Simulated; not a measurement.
# Run report: WO2, single-point calculation (part 2 of 2)

The same run, continued: WO2 (slab, 18 atoms in the cell); DFT PBE, scalar-relativistic, plane waves, PAW, spin-polarised; cutoff 420 eV, 13×7×1 k-mesh, Gaussian smearing of 0.1 eV, collinear spins. The structure derives from a Materials Project entry. It belongs to a series of runs on one base structure; here: spin: collinear.

Geometry of the input (Å; fractional positions):
```
2.6999  0.0000  0.0000
0.0000  4.9967  0.0000
0.0000  0.0000  29.6858
O  0.5000  0.7195  0.2526
W  1.0000  0.5000  0.2896
O  0.5000  0.2805  0.3265
O  0.0000  0.7805  0.3368
W  0.5000  0.0000  0.3738
O  1.0000  0.2195  0.4107
O  0.5000  0.7195  0.4210
W  1.0000  0.5000  0.4579
O  0.5000  0.2805  0.4949
O  1.0000  0.7805  0.5051
W  0.5000  0.0000  0.5421
O  1.0000  0.2195  0.5790
O  0.5000  0.7195  0.5893
W  1.0000  0.5000  0.6262
O  0.5000  0.2805  0.6632
O  1.0000  0.7805  0.6735
W  0.5000  0.0000  0.7104
O  1.0000  0.2195  0.7474
```

**Output, continued**
```
Per-site moments (μB) at R_I (Å): [(5.614519480202723e-6, 0.8482829834920841), (1.4325055751501777e-6, 0.8175458446018954), (2.146007497257856e-6, 0.8175458446018958), (9.83371921837307e-7, 0.8175458446018954), (-7.8329413928639e-7, 0.8175458446018958), (5.669214116545669e-7, 0.8175458446018953), (5.58590577776291e-7, 0.8175458446018958), (1.2975648160723927e-6, 0.8175458446018953), (1.0352197180828256e-7, 0.8175458454678346), (1.0263490928766117e-7, 0.8175458454678342), (1.2963529282513137e-6, 0.8175458446018958), (5.587435526876182e-7, 0.8175458446018947), (5.68399073007444e-7, 0.8175458446018958), (-7.925076288592955e-7, 0.8175458446018947), (9.844478703818107e-7, 0.8175458446018958), (2.1486843592679046e-6, 0.8175458446018958), (1.4287017724860195e-6, 0.8175458446018958), (5.609264246738527e-6, 0.8482829834920841)]
Free energy (F): -69117.501068 eV
Harris-Foulkes:  -69117.501068 eV  (|F-HF|=3.52e-9)
Internal energy: -69117.465993 eV  (E = F + TS)
E sigma→0 (E₀):  -69117.483531 eV
Entropy (-TS):   -0.035075 eV (-1.949 meV/atom)
Fermi energy:    4.443812 eV
Dipole field:    D = -0.000000 V/Å  (p = -0.000000 e·Å, saw-weighted, corrected)
Work function:   Φ+ = 5.5748 eV   Φ− = 5.5748 eV
Levels:          The Fermi level and band energies are counted from a zero that moves with the ramp; work functions are not
--- Per-component energies (eV) ---
  E_band       = -2546.515034
  E_kinetic    = 4787.706730
  E_local      = -206133.112349  (includes V_loc(G=0)·N_el)
  E_nonlocal   = 576.568042
  E_hartree    = 100971.363363
  E_xc         = -2473.731888
  E_vxc        = -2544.816542  (∫ρ·V_xc dr)
  E_paw        = -53269.598382  (= ΣΔE_a)
  E_vpaw       = -1175.626180  (= ΣTr[D̂ρ^β])
  E_aug_tail   = 0.029168  (compensation charges beyond the density's cutoff)
  E_efield     = 0.000000  (sawtooth field / dipole correction)
  E_vefield    = 0.000000  (∫n·V_field dr)
  E_ewald      = 86423.309323
  E_smearing   = -0.035075  (= −TS)
  E_closure    = -0.000000  (closes the sum)
  Σ components = -69117.501068   (vs F -69117.501068, Δ=0.00e0)
--- Forces (eV/Å), atoms counted from 1 ---
  atom   1  O      0.00000000    -2.50666961     1.63769141
  atom   2  W      0.00000000     4.38607944    -0.97233769
  atom   3  O      0.00000000    -0.76108038     0.02761871
  atom   4  O      0.00000000    -1.00239615    -0.50933483
  atom   5  W      0.00000000    -0.05886252    -0.20521846
  atom   6  O      0.00000000    -0.04974070    -0.04867151
  atom   7  O      0.00000000    -0.02969651     0.00604072
  atom   8  W      0.00000000     0.12735229     0.05317537
  atom   9  O      0.00000000    -0.10498271     0.09473826
  atom  10  O      0.00000000    -0.10498263    -0.09473825
  atom  11  W      0.00000000     0.12735229    -0.05317543
  atom  12  O      0.00000000    -0.02969648    -0.00604071
  atom  13  O      0.00000000    -0.04974076     0.04867153
  atom  14  W      0.00000000    -0.05886251     0.20521846
  atom  15  O      0.00000000    -1.00239616     0.50933484
  atom  16  O      0.00000000    -0.76108038    -0.02761872
  atom  17  W      0.00000000     4.38607943     0.97233769
  atom  18  O      0.00000000    -2.50666959    -1.63769146
  max |Σ_I F_I| component: 6.36e-6 eV/Å
--- Stress (GPa, compression-positive) ---
       -1.034392       0.000000       0.000000
        0.000000      -3.365755       0.000000
        0.000000       0.000000      -2.260446
  P = ⅓ Tr σ = -2.2202 GPa (-22.202 kbar)
--- Band table (eV; the first three rows and the last of 56) ---
  k-point 0 ↑: bands = ["-71.1123", "-71.1123", "-71.0553", "-71.0553", "-71.0229", "-71.0215", "-35.6436", "-35.6436", "-35.4803", "-35.4778", "-35.4620", "-35.4599", "-35.3952", "-35.3939", "-35.3221", "-35.3204", "-35.2675", "-35.2675", "-34.7465", "-34.7465", "-34.7242", "-34.7242", "-34.6998", "-34.6910", "-16.7589", "-16.5656", "-16.1616", "-15.8504", "-15.7867", "-15.7013", "-15.4737", "-15.2803", "-15.1235", "-15.0353", "-13.5686", "-13.5679", "-5.0620", "-4.6426", "-4.5044", "-4.2186", "-3.7495", "-3.7015", "-3.5617", "-3.2889", "-2.5250", "-2.5226", "-2.3965", "-1.7203", "-1.6368", "-1.4666", "-1.2294", "-1.2261", "-1.0555", "-1.0549", "-0.7349", "-0.7237", "-0.3825", "-0.1701", "-0.0157", "0.3841", "0.4253", "0.4805", "0.4976", "0.5947", "0.6066", "0.8927", "0.9954", "1.0213", "1.1249", "1.3433", "1.6087", "1.6862", "2.0267", "2.0333", "2.1535", "2.1562", "2.9728", "2.9744", "4.1819", "4.7576", "5.1317", "5.2089", "5.6691", "5.7316", "5.7401", "6.0260", "6.0478", "6.3991", "6.4150", "6.4438", "7.1508", "7.7210", "7.9784", "8.2937", "8.5492", "8.7490", "9.0981", "9.1231"]
  k-point 1 ↑: bands = ["-71.1123", "-71.1123", "-71.0553", "-71.0553", "-71.0229", "-71.0215", "-35.6439", "-35.6439", "-35.4805", "-35.4793", "-35.4615", "-35.4611", "-35.3944", "-35.3939", "-35.3214", "-35.3201", "-35.2673", "-35.2673", "-34.7463", "-34.7463", "-34.7243", "-34.7243", "-34.6994", "-34.6915", "-16.6970", "-16.5384", "-16.1968", "-15.8735", "-15.7628", "-15.7446", "-15.4172", "-15.3498", "-15.0848", "-15.0834", "-13.5697", "-13.5695", "-4.9838", "-4.7763", "-4.3577", "-4.3327", "-3.6511", "-3.6306", "-3.5720", "-3.1780", "-2.5108", "-2.4545", "-2.3446", "-1.7123", "-1.6488", "-1.3343", "-1.2345", "-1.2290", "-1.0607", "-1.0569", "-0.7310", "-0.7303", "-0.4187", "-0.2578", "-0.0609", "0.2698", "0.2820", "0.3600", "0.4192", "0.4310", "0.6745", "0.7584", "0.9804", "0.9901", "1.0990", "1.2544", "1.6015", "1.6772", "2.0281", "2.0299", "2.1459", "2.1526", "2.9786", "2.9797", "4.4097", "4.8653", "5.1953", "5.3305", "5.7398", "5.7406", "5.7845", "6.0326", "6.0488", "6.4062", "6.4109", "6.4667", "7.0758", "7.5536", "8.1035", "8.3122", "8.7029", "8.8345", "9.1090", "9.1091"]
  k-point 2 ↑: bands = ["-71.1123", "-71.1123", "-71.0553", "-71.0553", "-71.0227", "-71.0218", "-35.6444", "-35.6444", "-35.4818", "-35.4814", "-35.4628", "-35.4616", "-35.3933", "-35.3930", "-35.3201", "-35.3196", "-35.2669", "-35.2669", "-34.7457", "-34.7457", "-34.7247", "-34.7247", "-34.6984", "-34.6929", "-16.5249", "-16.4611", "-16.2473", "-15.9954", "-15.8102", "-15.7306", "-15.4218", "-15.3733", "-15.1286", "-15.0786", "-13.5730", "-13.5729", "-4.8467", "-4.8464", "-4.4793", "-4.2911", "-3.6385", "-3.6349", "-3.1939", "-2.8349", "-2.4217", "-2.4188", "-2.1302", "-1.6781", "-1.5342", "-1.2414", "-1.2414", "-1.1612", "-1.0711", "-1.0623", "-0.7884", "-0.7619", "-0.7348", "-0.7316", "-0.1917", "-0.0987", "0.1299", "0.1435", "0.4074", "0.4159", "0.4947", "0.7530", "0.8747", "0.8855", "1.0581", "1.0743", "1.6174", "1.6276", "2.0280", "2.0288", "2.1159", "2.1581", "2.9926", "2.9934", "4.8690", "5.0525", "5.3927", "5.6609", "5.7507", "5.7508", "6.0290", "6.0402", "6.0557", "6.4047", "6.4183", "6.4801", "6.8452", "7.0919", "8.3850", "8.5539", "8.9236", "9.0163", "9.1027", "9.1101"]
  k-point 27 ↓: bands = ["-71.0413", "-71.0413", "-70.9832", "-70.9832", "-70.9504", "-70.9504", "-35.8229", "-35.8229", "-35.7865", "-35.7865", "-35.7701", "-35.7699", "-35.5322", "-35.5322", "-35.3494", "-35.3494", "-35.3400", "-35.3400", "-35.2164", "-35.2164", "-35.1418", "-35.1418", "-35.0855", "-35.0855", "-15.8324", "-15.8285", "-15.6766", "-15.6763", "-15.4202", "-15.4155", "-15.0481", "-15.0380", "-14.7488", "-14.7320", "-13.2022", "-13.2022", "-4.1731", "-4.1456", "-4.0565", "-4.0108", "-3.9124", "-3.8525", "-3.6977", "-3.6103", "-3.4707", "-3.3853", "-3.0629", "-2.9705", "-2.6928", "-2.5980", "-2.2491", "-2.1476", "-1.8853", "-1.7718", "-1.1321", "-1.1153", "-0.9059", "-0.8452", "-0.5783", "-0.5130", "-0.2331", "-0.1830", "0.1583", "0.1612", "0.2953", "0.3870", "0.5753", "0.5838", "0.8726", "0.8729", "1.2311", "1.2332", "3.2557", "3.3563", "3.6443", "3.7245", "4.1479", "4.2020", "4.7725", "4.7872", "5.4103", "5.4327", "5.7822", "5.8387", "6.2789", "6.2807", "8.1740", "8.2497", "8.2773", "8.3302", "8.5292", "8.5685", "8.7265", "8.7585", "9.2720", "9.3207", "10.0546", "10.0864"]
--- Löwdin populations: 18 sites ---
  site symbol       q [e]    m [muB]
     0      O      6.6059     0.0000
     1      W     12.6412     0.0000
     2      O      6.6500     0.0000
     3      O      6.5673     0.0000
     4      W     12.6639    -0.0000
     5      O      6.6256     0.0000
     6      O      6.6282     0.0000
     7      W     12.6430     0.0000
     8      O      6.6253     0.0000
     9      O      6.6253     0.0000
    10      W     12.6430     0.0000
    11      O      6.6282     0.0000
    12      O      6.6256     0.0000
    13      W     12.6639    -0.0000
    14      O      6.5673     0.0000
    15      O      6.6500     0.0000
    16      W     12.6412     0.0000
    17      O      6.6059     0.0000
  spilling = 0.004483 (of n_electrons = 156.000000)
```

**File populations.tsv**
```
# site	symbol	l	j	q_up	q_dn
# orbitals = lowdin
# n_electrons = 156.000000
# spilling = 0.004483
0	O	0_2S	-	0.923546	0.923546
0	O	1_2P	-	2.379384	2.379378
1	W	0_5S	-	0.989096	0.989096
1	W	0_6S	-	0.239902	0.239902
1	W	1_5P	-	2.993081	2.993081
1	W	2_5D	-	2.098516	2.098514
2	O	0_2S	-	0.869626	0.869626
2	O	1_2P	-	2.455382	2.455380
3	O	0_2S	-	0.863290	0.863289
3	O	1_2P	-	2.420355	2.420354
4	W	0_5S	-	0.987064	0.987064
4	W	0_6S	-	0.234000	0.234000
4	W	1_5P	-	2.993261	2.993261
4	W	2_5D	-	2.117634	2.117636
5	O	0_2S	-	0.864056	0.864056
5	O	1_2P	-	2.448756	2.448755
6	O	0_2S	-	0.864132	0.864132
6	O	1_2P	-	2.449944	2.449944
7	W	0_5S	-	0.986922	0.986922
7	W	0_6S	-	0.235018	0.235018
7	W	1_5P	-	2.993508	2.993508
7	W	2_5D	-	2.106047	2.106045
8	O	0_2S	-	0.864524	0.864524
8	O	1_2P	-	2.448145	2.448144
9	O	0_2S	-	0.864524	0.864524
9	O	1_2P	-	2.448145	2.448144
10	W	0_5S	-	0.986922	0.986922
10	W	0_6S	-	0.235018	0.235018
10	W	1_5P	-	2.993508	2.993508
10	W	2_5D	-	2.106047	2.106045
11	O	0_2S	-	0.864132	0.864132
11	O	1_2P	-	2.449944	2.449944
12	O	0_2S	-	0.864056	0.864056
12	O	1_2P	-	2.448756	2.448755
13	W	0_5S	-	0.987064	0.987064
13	W	0_6S	-	0.234000	0.234000
13	W	1_5P	-	2.993261	2.993261
13	W	2_5D	-	2.117634	2.117636
14	O	0_2S	-	0.863290	0.863289
14	O	1_2P	-	2.420355	2.420354
15	O	0_2S	-	0.869626	0.869626
15	O	1_2P	-	2.455382	2.455380
16	W	0_5S	-	0.989096	0.989096
16	W	0_6S	-	0.239902	0.239902
16	W	1_5P	-	2.993081	2.993081
16	W	2_5D	-	2.098516	2.098514
17	O	0_2S	-	0.923546	0.923546
17	O	1_2P	-	2.379384	2.379378
```

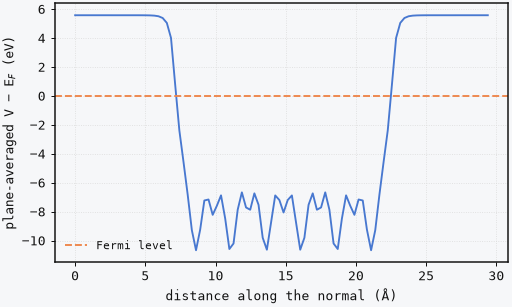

Fig. 1: Plane average of the electrostatic potential energy of an electron across the cell, from the Fermi level. The vacuum level lies 5.57 eV above the Fermi level.

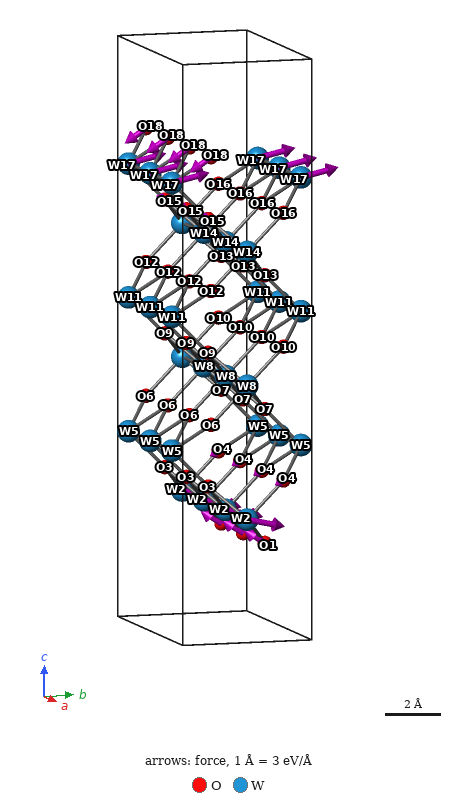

Fig. 2: Forces on the atoms as pink arrows (ball-and-stick view of the 3 × 1 repeat of the cell, with the vacuum cut short, seen slightly off an axis; atoms are numbered from 1 in the order of the input); the smallest are left out. The largest act on W2, W17 (4.49 eV/Å); O1, O18 (2.99 eV/Å). The geometry is not a stationary point of this energy.

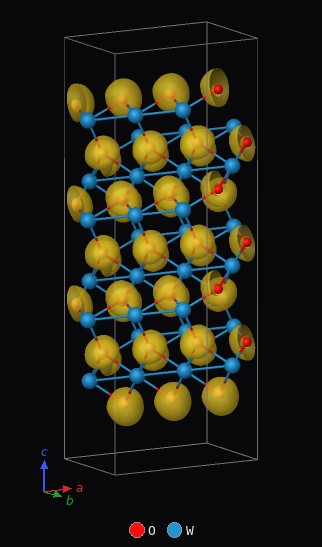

Fig. 3: Isosurface of the electron localisation function at 0.65 (yellow), seen at an oblique angle. Only the valence region is drawn (cores and ρ < 0.01 e/Å³ removed). Sticks mark near contacts. Values along some short contacts: W–O (1.98 Å): the ELF is about 0.25 at the midpoint; no shared pair; the contact is polar. W–W (2.70 Å): the ELF is about 0.40 at the midpoint; no localised pair between them. The fields are those of the smooth PAW valence density.

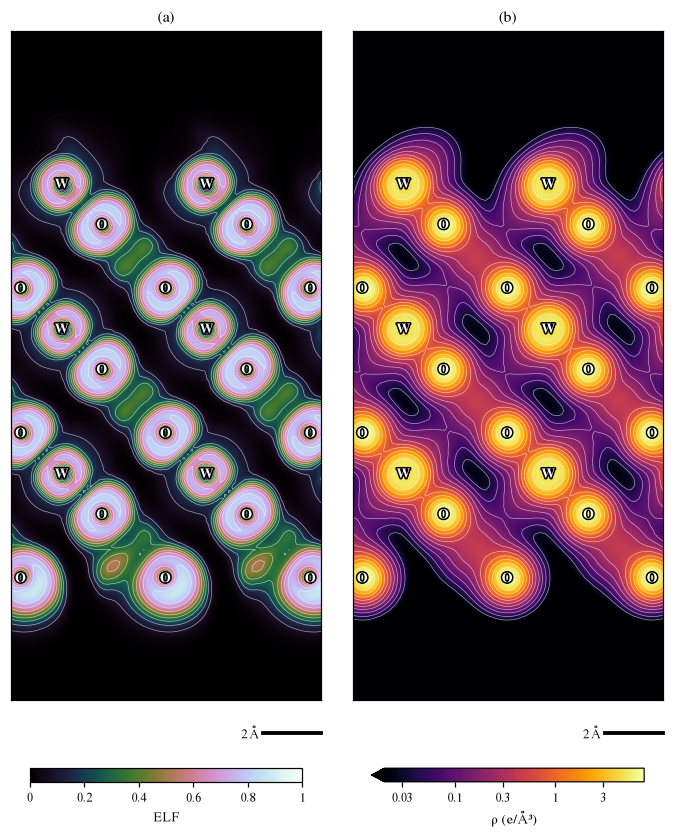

Fig. 4: (a) ELF; (b) valence charge density (pseudo) on the (100) plane of the calculation cell, a cut from vacuum to vacuum. W–O (1.98 Å): ρ is about 0.88 e/Å³ halfway; the ELF peaks at about 0.85 in the valence shell of O, 0.6 Å from its nucleus, and drops to about 0.20 between the two atoms (no shared pair; the contact is polar). The density dies away to nearly zero in the vacuum. The strong features right at W lie inside the PAW spheres (semicore, d or f shells) and say nothing about bonding.

Cost: the PBE single point behind this (18 atoms in its input) took 2.1 min of wall time on 2 threads of Intel Xeon 6975P-C (Granite Rapids), with a peak memory of 1.8 GiB. The command was `dft run input.yaml --threads 2 --pin off --max-ram 5120MiB --backend cpu --events-out ev --progress --plain --runs-dir out`. The host was shared, and the program was a development build.
